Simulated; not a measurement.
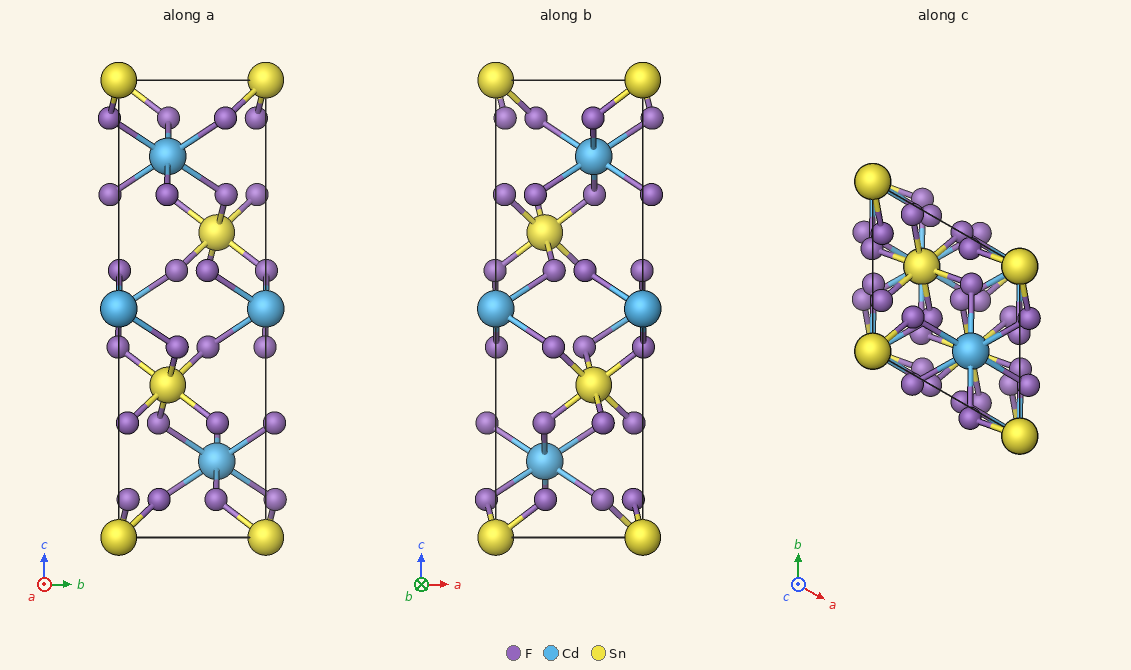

The crystal in a ball-and-stick representation, seen along the a axis, along the b axis and along the c axis. The conventional unit cell is drawn as a box.

Treated as bonds: Cd–F up to 2.61 Å, F–Sn up to 2.55 Å (cut-off distances).

The composition is CdSnF$_{6}$.

### Give the coordination environment of Sn.

Six F in an octahedral arrangement.

### How is F coordinated?

Each F has one Cd and one Sn in a bent arrangement.

### What is the topology of the bonding, in broad terms?

The bonds build a three-dimensional framework.

The picture shows a structure as deposited in the Crystallography Open Database, scaled to 100.5 % of the listed volume; the geometry isn't optimised. It went into a calculation with the program.

At this level of theory the cell isn't at rest (stretched, at -12 GPa and force components up to 1.3 eV/Å), so its distances can differ from those at equilibrium, the more so the softer the solid.

The run behind this (8 atoms in its input) took 3.5 min on one thread (processor not recorded). The program was a development build.
